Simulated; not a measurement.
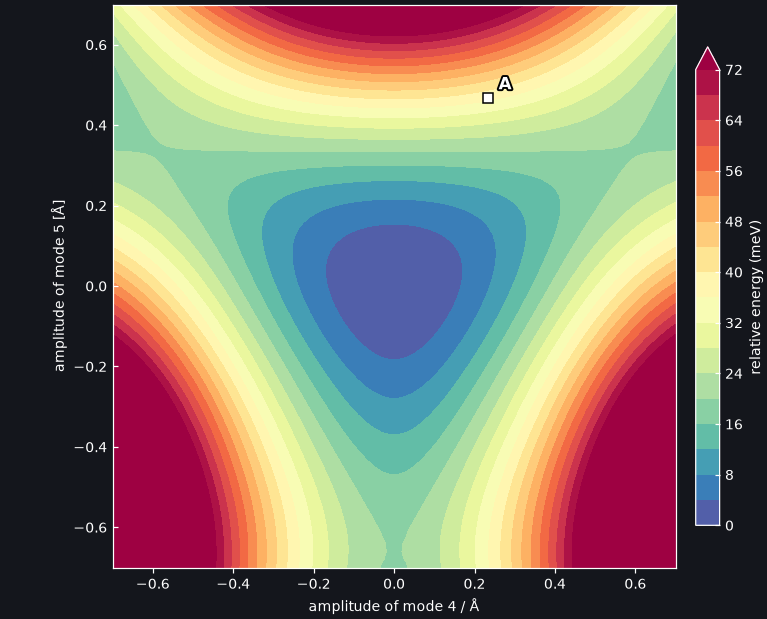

K (P6_3/mmc, No. 194; 2 atoms in the cell). The energy is mapped over two normal modes frozen in (zone-centre modes of the 2-atom cell of this scan). First axis: amplitude of mode 4 (32 cm⁻¹), largest displacement. Second axis: amplitude of mode 5 (32 cm⁻¹), largest displacement. Nothing is relaxed (the cell and all other modes fixed). The scan uses a 7 × 7 grid; 28 points were computed and 21 follow by symmetry. Points are written as (first, second). Energies are in meV per cell, from the lowest grid point. Theory: DFT PBEsol, scalar-relativistic, plane waves, PAW. Settings: cutoff 420 eV, k-mesh 12×12×6 in the order of the run's cell vectors, gaussian smearing 0.15 eV, no spin polarisation.

In the figure: filled contours, one colour for all values above the top of the scale, the point A. Between grid points the surface is interpolated.

### Is A at rest? If not, where is it pushed?

A, at (0.233 Å, 0.467 Å), is not a stationary point. The computed force is 28 meV for each Å towards larger values of the first coordinate and 152 meV for each Å towards smaller values of the second coordinate.

Cost: the run behind this (2 atoms in its input) took 9.7 min (wall time) on one thread of Arm Neoverse V2. Launch command: `dft run input.yaml --threads 1 --pin off --max-ram 2048MiB --backend cpu --events-out ev --progress --plain --runs-dir out`. The host was shared, so the time is rough. The program was a development build.
